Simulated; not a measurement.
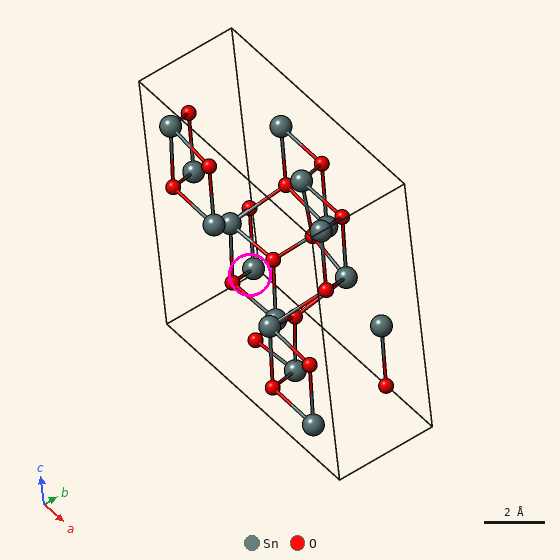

The figure gives a ball-and-stick picture of the atoms, viewed slightly off an axis. The supercell is drawn as a box. The host is SnO, in a cell of 32 sites, and the cell carries a charge of -3. A ring marks the defect's site.

**What defect is present?**

A tin vacancy. Around the empty site lie four O at about 2.5 Å.

The calculation used DFT PBE, scalar-relativistic, plane waves, PAW, with plane-wave cutoff 420 eV, a 3×3×3 k-point grid, Gaussian smearing of 0.02 eV, collinear spins.

**Does the calculation give a net moment?**

Yes, a net moment of 0.1 μB per cell in this solution, though bands are partly filled on the k-mesh, so it needn't be a moment of the defect.

The atoms were relaxed in the host's cell with DFT PBE, scalar-relativistic, plane waves, PAW.

Timing: the PBE relaxation behind this (31 atoms in its input) took 3.5 min of wall time on 4 threads of Intel Xeon at 2.5 GHz (Skylake/Cascade Lake), with a peak memory of 2.8 GiB. The machine was shared, and the program was a development build.
